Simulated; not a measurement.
## Molecular dynamics, with input and output: C (part 2 of 2)

C (R-3m, 4 atoms in the cell); DFT, LDA, all-electron LAPW, scalar-relativistic, no spin polarisation; 5×9×9 k-mesh, Fermi–Dirac smearing of 0.08 eV. The structure derives from an entry of the Crystallography Open Database. It belongs to a series of runs on one base structure; here: 30 steps of 1.5 fs from 300 K, LAPW in place of PAW files.

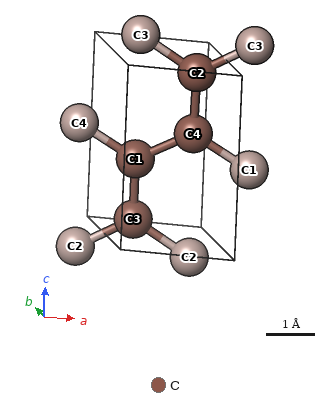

The geometry at step 15 of the log (ball-and-stick view of the reduced cell, seen slightly off an axis; neighbours outside the cell are drawn fainter; atoms are numbered from 1 in the order of the input).

File md.tsv, continued:
```
19	28.500000	-4.1156457591e3	1.1643023177e-1	nan	225.1861	6	-2.8776308601e0	nan	nan	nan	nan	nan	nan	nan	nan	nan	nan	nan	nan	nan	nan	nan	nan	0.0000000000e0
20	30.000000	-4.1156498309e3	1.2969864213e-1	nan	250.8484	7	-3.2572629944e0	nan	nan	nan	nan	nan	nan	nan	nan	nan	nan	nan	nan	nan	nan	nan	nan	0.0000000000e0
21	31.500000	-4.1156606148e3	1.3030418200e-1	nan	252.0195	7	-3.7176352069e0	nan	nan	nan	nan	nan	nan	nan	nan	nan	nan	nan	nan	nan	nan	nan	nan	0.0000000000e0
22	33.000000	-4.1156544564e3	1.2452274629e-1	nan	240.8377	5	-3.9325651502e0	nan	nan	nan	nan	nan	nan	nan	nan	nan	nan	nan	nan	nan	nan	nan	nan	0.0000000000e0
23	34.500000	-4.1156250149e3	8.4624181359e-2	nan	163.6705	4	-3.8582634997e0	nan	nan	nan	nan	nan	nan	nan	nan	nan	nan	nan	nan	nan	nan	nan	nan	0.0000000000e0
24	36.000000	-4.1155902563e3	5.5858736853e-2	nan	108.0356	5	-3.5293286633e0	nan	nan	nan	nan	nan	nan	nan	nan	nan	nan	nan	nan	nan	nan	nan	nan	0.0000000000e0
25	37.500000	-4.1155756762e3	4.2209589884e-2	nan	81.6370	6	-3.2517914082e0	nan	nan	nan	nan	nan	nan	nan	nan	nan	nan	nan	nan	nan	nan	nan	nan	0.0000000000e0
26	39.000000	-4.1156043679e3	7.4714182150e-2	nan	144.5037	5	-3.1741550025e0	nan	nan	nan	nan	nan	nan	nan	nan	nan	nan	nan	nan	nan	nan	nan	nan	0.0000000000e0
27	40.500000	-4.1156649836e3	1.4446162443e-1	nan	279.4013	7	-3.2372550305e0	nan	nan	nan	nan	nan	nan	nan	nan	nan	nan	nan	nan	nan	nan	nan	nan	0.0000000000e0
28	42.000000	-4.1157157258e3	1.8719181949e-1	nan	362.0451	5	-3.3282802709e0	nan	nan	nan	nan	nan	nan	nan	nan	nan	nan	nan	nan	nan	nan	nan	nan	0.0000000000e0
29	43.500000	-4.1157257356e3	1.9512883504e-1	nan	377.3960	7	-3.2280719628e0	nan	nan	nan	nan	nan	nan	nan	nan	nan	nan	nan	nan	nan	nan	nan	nan	0.0000000000e0
30	45.000000	-4.1156953042e3	1.6440862853e-1	nan	317.9805	7	-2.9655223636e0	nan	nan	nan	nan	nan	nan	nan	nan	nan	nan	nan	nan	nan	nan	nan	nan	0.0000000000e0
```

Trajectory as extended XYZ (Å, eV, eV/Å), 31 frames, from step=0 to step=30:
```
4
Lattice="2.4561 1.4180 6.6940 -1.2280 0.7090 3.3470 0.0000 -1.4180 3.3470" Properties=species:S:1:pos:R:3:forces:R:3 step=0 time_fs=0.0 energy=-4115.71996 temperature=225.0 pressure_GPa=-3.69
C     0.0000    0.0000    8.3943    0.0296   0.0171  -0.8975
C     1.2280    0.7090   11.7413    0.0296   0.0171  -0.8975
C     0.0000    0.0000    1.6467   -0.0296  -0.0171   0.8975
C     1.2280    0.7090    4.9937   -0.0296  -0.0171   0.8975
4
Lattice="2.4561 1.4180 6.6940 -1.2280 0.7090 3.3470 0.0000 -1.4180 3.3470" Properties=species:S:1:pos:R:3:forces:R:3 step=1 time_fs=1.5 energy=-4115.72344 temperature=196.2 pressure_GPa=-3.60
C     0.0005    0.0005    8.3961    0.1251  -0.2234  -0.8552
C     1.2204    0.7183   11.7315    0.6134  -0.7091  -0.6461
C     0.0022   -0.0060    1.6565   -0.3621   0.7561   0.6550
C     1.2322    0.7061    4.9930   -0.3763   0.1764   0.8464
4
Lattice="2.4561 1.4180 6.6940 -1.2280 0.7090 3.3470 0.0000 -1.4180 3.3470" Properties=species:S:1:pos:R:3:forces:R:3 step=2 time_fs=3.0 energy=-4115.71161 temperature=166.5 pressure_GPa=-3.41
C    -0.0003    0.0025    8.3972    0.2423  -0.5347  -0.7781
C     1.2146    0.7255   11.7212    1.0076  -1.3427  -0.3737
C     0.0026   -0.0118    1.6663   -0.5185   1.4711   0.3982
C     1.2360    0.7035    4.9943   -0.7314   0.4064   0.7536
4
Lattice="2.4561 1.4180 6.6940 -1.2280 0.7090 3.3470 0.0000 -1.4180 3.3470" Properties=species:S:1:pos:R:3:forces:R:3 step=3 time_fs=4.5 energy=-4115.69877 temperature=148.1 pressure_GPa=-3.25
C    -0.0005    0.0026    8.3969    0.2687  -0.7083  -0.6530
C     1.2109    0.7306   11.7105    1.1950  -1.7861  -0.0813
C     0.0010   -0.0154    1.6764   -0.5217   1.9544   0.1239
C     1.2382    0.7013    4.9976   -0.9419   0.5400   0.6103
4
Lattice="2.4561 1.4180 6.6940 -1.2280 0.7090 3.3470 0.0000 -1.4180 3.3470" Properties=species:S:1:pos:R:3:forces:R:3 step=4 time_fs=6.0 energy=-4115.69784 temperature=147.4 pressure_GPa=-3.24
C     0.0011    0.0005    8.3950    0.1381  -0.6714  -0.4915
C     1.2087    0.7329   11.6994    1.2271  -1.8708   0.2225
C    -0.0019   -0.0148    1.6864   -0.4222   2.0290  -0.1640
C     1.2384    0.7001    5.0020   -0.9430   0.5132   0.4330
4
Lattice="2.4561 1.4180 6.6940 -1.2280 0.7090 3.3470 0.0000 -1.4180 3.3470" Properties=species:S:1:pos:R:3:forces:R:3 step=5 time_fs=7.5 energy=-4115.70879 temperature=192.4 pressure_GPa=-3.36
C     0.0029   -0.0020    8.3917   -0.0776  -0.5408  -0.2973
C     1.2078    0.7309   11.6890    1.1343  -1.5101   0.5338
C    -0.0059   -0.0100    1.6971   -0.2652   1.6270  -0.4731
C     1.2364    0.6992    5.0068   -0.7915   0.4238   0.2366
4
Lattice="2.4561 1.4180 6.6940 -1.2280 0.7090 3.3470 0.0000 -1.4180 3.3470" Properties=species:S:1:pos:R:3:forces:R:3 step=6 time_fs=9.0 energy=-4115.71949 temperature=224.5 pressure_GPa=-3.57
C     0.0043   -0.0049    8.3870   -0.3422  -0.3158  -0.0769
C     1.2091    0.7242   11.6800    0.8728  -0.8157   0.8400
C    -0.0102   -0.0029    1.7081   -0.0471   0.8763  -0.7884
C     1.2321    0.6992    5.0122   -0.4835   0.2552   0.0253
4
Lattice="2.4561 1.4180 6.6940 -1.2280 0.7090 3.3470 0.0000 -1.4180 3.3470" Properties=species:S:1:pos:R:3:forces:R:3 step=7 time_fs=10.5 energy=-4115.71376 temperature=199.9 pressure_GPa=-3.79
C     0.0051   -0.0078    8.3824   -0.5963  -0.0332   0.1300
C     1.2132    0.7150   11.6724    0.4189  -0.0301   1.1117
C    -0.0139    0.0047    1.7179    0.2275   0.0037  -1.0691
C     1.2263    0.6997    5.0173   -0.0501   0.0596  -0.1727
4
Lattice="2.4561 1.4180 6.6940 -1.2280 0.7090 3.3470 0.0000 -1.4180 3.3470" Properties=species:S:1:pos:R:3:forces:R:3 step=8 time_fs=12.0 energy=-4115.68825 temperature=147.2 pressure_GPa=-3.89
C     0.0044   -0.0109    8.3786   -0.7230   0.2548   0.2932
C     1.2181    0.7067   11.6666   -0.1392   0.6680   1.3219
C    -0.0171    0.0132    1.7256    0.4939  -0.8565  -1.2849
C     1.2209    0.6993    5.0214    0.3684  -0.0663  -0.3302
4
Lattice="2.4561 1.4180 6.6940 -1.2280 0.7090 3.3470 0.0000 -1.4180 3.3470" Properties=species:S:1:pos:R:3:forces:R:3 step=9 time_fs=13.5 energy=-4115.65365 temperature=75.2 pressure_GPa=-3.86
C     0.0032   -0.0135    8.3755   -0.7213   0.4765   0.4048
C     1.2233    0.7004   11.6635   -0.7115   1.2166   1.4428
C    -0.0197    0.0212    1.7309    0.7672  -1.5869  -1.4167
C     1.2175    0.6982    5.0236    0.6656  -0.1061  -0.4308
4
Lattice="2.4561 1.4180 6.6940 -1.2280 0.7090 3.3470 0.0000 -1.4180 3.3470" Properties=species:S:1:pos:R:3:forces:R:3 step=10 time_fs=15.0 energy=-4115.62766 temperature=31.2 pressure_GPa=-3.74
C     0.0017   -0.0151    8.3737   -0.6048   0.6058   0.4615
C     1.2280    0.6962   11.6643   -1.1413   1.5611   1.4663
C    -0.0203    0.0268    1.7339    0.9283  -2.0885  -1.4588
C     1.2162    0.6967    5.0247    0.8178  -0.0784  -0.4691
4
Lattice="2.4561 1.4180 6.6940 -1.2280 0.7090 3.3470 0.0000 -1.4180 3.3470" Properties=species:S:1:pos:R:3:forces:R:3 step=11 time_fs=16.5 energy=-4115.62760 temperature=42.1 pressure_GPa=-3.65
C    -0.0007   -0.0171    8.3730   -0.3171   0.7496   0.4715
C     1.2294    0.6953   11.6682   -1.1802   1.5967   1.4209
C    -0.0169    0.0286    1.7342    0.6790  -2.2836  -1.4274
C     1.2163    0.6958    5.0258    0.8183  -0.0626  -0.4649
4
Lattice="2.4561 1.4180 6.6940 -1.2280 0.7090 3.3470 0.0000 -1.4180 3.3470" Properties=species:S:1:pos:R:3:forces:R:3 step=12 time_fs=18.0 energy=-4115.65328 temperature=110.3 pressure_GPa=-3.60
C    -0.0031   -0.0190    8.3733    0.0293   0.8407   0.4448
C     1.2270    0.6973   11.6752   -0.7817   1.3285   1.3092
C    -0.0098    0.0261    1.7318    0.0426  -2.1367  -1.3275
C     1.2175    0.6951    5.0270    0.7098  -0.0324  -0.4265
4
Lattice="2.4561 1.4180 6.6940 -1.2280 0.7090 3.3470 0.0000 -1.4180 3.3470" Properties=species:S:1:pos:R:3:forces:R:3 step=13 time_fs=19.5 energy=-4115.68859 temperature=177.2 pressure_GPa=-3.56
C    -0.0044   -0.0187    8.3751    0.3185   0.7579   0.3766
C     1.2223    0.7015   11.6856   -0.1919   0.8719   1.1118
C    -0.0020    0.0204    1.7271   -0.6382  -1.7160  -1.1426
C     1.2197    0.6941    5.0283    0.5116   0.0861  -0.3458
4
Lattice="2.4561 1.4180 6.6940 -1.2280 0.7090 3.3470 0.0000 -1.4180 3.3470" Properties=species:S:1:pos:R:3:forces:R:3 step=14 time_fs=21.0 energy=-4115.71707 temperature=250.7 pressure_GPa=-3.44
C    -0.0046   -0.0154    8.3776    0.4929   0.4797   0.2980
C     1.2168    0.7070   11.6985    0.4564   0.3168   0.8538
C     0.0055    0.0127    1.7208   -1.2141  -1.0853  -0.8969
C     1.2224    0.6933    5.0306    0.2648   0.2887  -0.2548
4
Lattice="2.4561 1.4180 6.6940 -1.2280 0.7090 3.3470 0.0000 -1.4180 3.3470" Properties=species:S:1:pos:R:3:forces:R:3 step=15 time_fs=22.5 energy=-4115.72988 temperature=358.4 pressure_GPa=-3.15
C    -0.0034   -0.0105    8.3797    0.4643   0.0138   0.2211
C     1.2111    0.7123   11.7138    1.0456  -0.3572   0.5276
C     0.0117    0.0016    1.7119   -1.5856  -0.2257  -0.5824
C     1.2243    0.6917    5.0337    0.0757   0.5691  -0.1663
4
Lattice="2.4561 1.4180 6.6940 -1.2280 0.7090 3.3470 0.0000 -1.4180 3.3470" Properties=species:S:1:pos:R:3:forces:R:3 step=16 time_fs=24.0 energy=-4115.72027 temperature=353.4 pressure_GPa=-2.92
C    -0.0012   -0.0069    8.3811    0.3388  -0.4405   0.1279
C     1.2072    0.7172   11.7310    1.4631  -1.1259   0.1386
C     0.0158   -0.0115    1.7005   -1.7193   0.7741  -0.2092
C     1.2262    0.6901    5.0360   -0.0826   0.7924  -0.0574
4
Lattice="2.4561 1.4180 6.6940 -1.2280 0.7090 3.3470 0.0000 -1.4180 3.3470" Properties=species:S:1:pos:R:3:forces:R:3 step=17 time_fs=25.5 energy=-4115.69236 temperature=337.6 pressure_GPa=-2.68
C     0.0019   -0.0048    8.3823    0.1878  -0.7715   0.0257
C     1.2066    0.7212   11.7494    1.6560  -1.8558  -0.2599
C     0.0178   -0.0238    1.6892   -1.6279   1.7311   0.1681
C     1.2290    0.6895    5.0379   -0.2159   0.8962   0.0661
4
Lattice="2.4561 1.4180 6.6940 -1.2280 0.7090 3.3470 0.0000 -1.4180 3.3470" Properties=species:S:1:pos:R:3:forces:R:3 step=18 time_fs=27.0 energy=-4115.66164 temperature=267.8 pressure_GPa=-2.66
C     0.0049   -0.0031    8.3846    0.0424  -1.0178  -0.0961
C     1.2101    0.7226   11.7667    1.5863  -2.3706  -0.6298
C     0.0174   -0.0338    1.6780   -1.3152   2.4637   0.5274
C     1.2322    0.6898    5.0396   -0.3135   0.9247   0.1985
4
Lattice="2.4561 1.4180 6.6940 -1.2280 0.7090 3.3470 0.0000 -1.4180 3.3470" Properties=species:S:1:pos:R:3:forces:R:3 step=19 time_fs=28.5 energy=-4115.64576 temperature=225.2 pressure_GPa=-2.88
C     0.0059   -0.0031    8.3879   -0.0241  -1.0906  -0.2410
C     1.2166    0.7196   11.7817    1.2768  -2.4667  -0.9632
C     0.0143   -0.0400    1.6675   -0.8851   2.7168   0.8583
C     1.2344    0.6904    5.0401   -0.3676   0.8405   0.3459
4
Lattice="2.4561 1.4180 6.6940 -1.2280 0.7090 3.3470 0.0000 -1.4180 3.3470" Properties=species:S:1:pos:R:3:forces:R:3 step=20 time_fs=30.0 energy=-4115.64983 temperature=250.8 pressure_GPa=-3.26
C     0.0064   -0.0052    8.3916   -0.0977  -0.9842  -0.3853
C     1.2246    0.7110   11.7940    0.8259  -2.0055  -1.2536
C     0.0086   -0.0418    1.6579   -0.3148   2.4052   1.1566
C     1.2365    0.6915    5.0402   -0.4134   0.5845   0.4824
4
Lattice="2.4561 1.4180 6.6940 -1.2280 0.7090 3.3470 0.0000 -1.4180 3.3470" Properties=species:S:1:pos:R:3:forces:R:3 step=21 time_fs=31.5 energy=-4115.66061 temperature=252.0 pressure_GPa=-3.72
C     0.0066   -0.0083    8.3935   -0.1665  -0.6680  -0.4846
C     1.2338    0.6982   11.8020    0.2617  -1.0396  -1.4640
C     0.0012   -0.0389    1.6499    0.4139   1.6208   1.3825
C     1.2389    0.6954    5.0403   -0.5090   0.0867   0.5661
4
Lattice="2.4561 1.4180 6.6940 -1.2280 0.7090 3.3470 0.0000 -1.4180 3.3470" Properties=species:S:1:pos:R:3:forces:R:3 step=22 time_fs=33.0 energy=-4115.65446 temperature=240.8 pressure_GPa=-3.93
C     0.0059   -0.0125    8.3930   -0.1851  -0.1829  -0.5111
C     1.2438    0.6846   11.8063   -0.4959   0.1110  -1.5735
C    -0.0062   -0.0317    1.6445    1.2008   0.5602   1.5016
C     1.2400    0.7008    5.0410   -0.5199  -0.4882   0.5829
4
Lattice="2.4561 1.4180 6.6940 -1.2280 0.7090 3.3470 0.0000 -1.4180 3.3470" Properties=species:S:1:pos:R:3:forces:R:3 step=23 time_fs=34.5 energy=-4115.62501 temperature=163.7 pressure_GPa=-3.86
C     0.0056   -0.0176    8.3913   -0.2070   0.3171  -0.4702
C     1.2534    0.6721   11.8070   -1.3403   1.1520  -1.5672
C    -0.0115   -0.0236    1.6425    1.9353  -0.4976   1.5055
C     1.2397    0.7046    5.0436   -0.3880  -0.9716   0.5318
4
Lattice="2.4561 1.4180 6.6940 -1.2280 0.7090 3.3470 0.0000 -1.4180 3.3470" Properties=species:S:1:pos:R:3:forces:R:3 step=24 time_fs=36.0 energy=-4115.59026 temperature=108.0 pressure_GPa=-3.53
C     0.0058   -0.0220    8.3899   -0.1900   0.7079  -0.3834
C     1.2608    0.6624   11.8047   -2.0237   1.9543  -1.4680
C    -0.0135   -0.0161    1.6439    2.4430  -1.3802   1.4233
C     1.2394    0.7063    5.0481   -0.2293  -1.2820   0.4281
4
Lattice="2.4561 1.4180 6.6940 -1.2280 0.7090 3.3470 0.0000 -1.4180 3.3470" Properties=species:S:1:pos:R:3:forces:R:3 step=25 time_fs=37.5 energy=-4115.57568 temperature=81.6 pressure_GPa=-3.25
C     0.0065   -0.0264    8.3892   -0.1087   1.0339  -0.2766
C     1.2649    0.6570   11.8009   -2.3176   2.3854  -1.3348
C    -0.0107   -0.0103    1.6473    2.4717  -1.9730   1.3136
C     1.2390    0.7061    5.0539   -0.0454  -1.4463   0.2978
4
Lattice="2.4561 1.4180 6.6940 -1.2280 0.7090 3.3470 0.0000 -1.4180 3.3470" Properties=species:S:1:pos:R:3:forces:R:3 step=26 time_fs=39.0 energy=-4115.60437 temperature=144.5 pressure_GPa=-3.17
C     0.0069   -0.0308    8.3887    0.0859   1.3005  -0.1639
C     1.2648    0.6590   11.7946   -2.1082   2.2389  -1.1807
C    -0.0028   -0.0078    1.6516    1.8579  -2.1068   1.1870
C     1.2382    0.7042    5.0591    0.1644  -1.4326   0.1576
4
Lattice="2.4561 1.4180 6.6940 -1.2280 0.7090 3.3470 0.0000 -1.4180 3.3470" Properties=species:S:1:pos:R:3:forces:R:3 step=27 time_fs=40.5 energy=-4115.66498 temperature=279.4 pressure_GPa=-3.24
C     0.0073   -0.0327    8.3871    0.3931   1.3080  -0.0218
C     1.2607    0.6679   11.7859   -1.4638   1.5692  -0.9829
C     0.0087   -0.0084    1.6573    0.7705  -1.7836   1.0186
C     1.2382    0.6993    5.0646    0.3001  -1.0935  -0.0139
4
Lattice="2.4561 1.4180 6.6940 -1.2280 0.7090 3.3470 0.0000 -1.4180 3.3470" Properties=species:S:1:pos:R:3:forces:R:3 step=28 time_fs=42.0 energy=-4115.71573 temperature=362.0 pressure_GPa=-3.33
C     0.0087   -0.0306    8.3852    0.6429   0.9931   0.1284
C     1.2539    0.6805   11.7763   -0.6290   0.6035  -0.7424
C     0.0218   -0.0119    1.6642   -0.4436  -1.1377   0.8098
C     1.2379    0.6918    5.0702    0.4297  -0.4588  -0.1959
4
Lattice="2.4561 1.4180 6.6940 -1.2280 0.7090 3.3470 0.0000 -1.4180 3.3470" Properties=species:S:1:pos:R:3:forces:R:3 step=29 time_fs=43.5 energy=-4115.72574 temperature=377.4 pressure_GPa=-3.23
C     0.0114   -0.0263    8.3845    0.7224   0.4556   0.2545
C     1.2457    0.6941   11.7666    0.1567  -0.4624  -0.4724
C     0.0343   -0.0175    1.6727   -1.4914  -0.3245   0.5694
C     1.2368    0.6828    5.0751    0.6124   0.3313  -0.3515
4
Lattice="2.4561 1.4180 6.6940 -1.2280 0.7090 3.3470 0.0000 -1.4180 3.3470" Properties=species:S:1:pos:R:3:forces:R:3 step=30 time_fs=45.0 energy=-4115.69530 temperature=318.0 pressure_GPa=-2.97
C     0.0160   -0.0220    8.3848    0.6307  -0.1897   0.3685
C     1.2376    0.7058   11.7568    0.8161  -1.4412  -0.1719
C     0.0440   -0.0237    1.6830   -2.1799   0.5260   0.2961
C     1.2369    0.6738    5.0795    0.7331   1.1049  -0.4927
```

This output came from the following input.

Input file:
```yaml
crystal:
  lattice:
    - [2.4560574228, 1.4180054142, 6.6940228996]
    - [-1.2280287114, 0.7090027071, 3.3470114498]
    - [0.0, -1.4180054142, 3.3470114498]
  atoms:
    - { symbol: C, position: [0.418, 0.836, 0.836] }
    - { symbol: C, position: [0.918, 0.836, 0.836] }
    - { symbol: C, position: [0.082, 0.164, 0.164] }
    - { symbol: C, position: [0.582, 0.164, 0.164] }
kpoints:
  mp_grid: { grid: [5, 9, 9] }
scf:
  occupations: { method: fermi_dirac, width: 0.08 }
hamiltonian:
  xc: lda
  pseudopotentials: { kind: all_electron, lapw: { basis_error: 0.001 } }
output:
  forces: true
  stress: true
md:
  timestep: 1.5
  n_steps: 30
  ensemble: nvt_langevin
  temperature: 300
  initial_velocities: maxwell_boltzmann
  seed: 152090
```

Run as:
```bash
dft run input.yaml --threads 2 --pin off --max-ram 4096MiB --backend cpu --events-out ev --progress --plain --runs-dir out
```

Results in brief:

```tsv
quantity	value
outcome	finished
mean temperature over the second half	258 K
trajectory	30 steps, 45 fs
ensemble	nvt_langevin
temperature in the input	300 K
time step	1.5 fs
space group of the start (tolerance 0.01 Å)	R-3m (166)
electrons in bands	24
potential energy (free energy of the electrons) (last step)	−4115.6953 eV
Fermi energy (last step)	7.043 eV
pressure (without the kinetic term) (last step)	−3.47 GPa
largest force (length of the vector) (last step)	2.262 eV/Å
hardware	2 threads of AMD EPYC (Zen 5), 32 GiB of memory available, shared host
wall time	6.6 min (CPU time 13 min)
peak memory	0.77 GiB
```

Notes:

So short a trajectory is not equilibrated. The logged temperature at the start can lie below the typed one, since it is counted over all degrees of freedom.
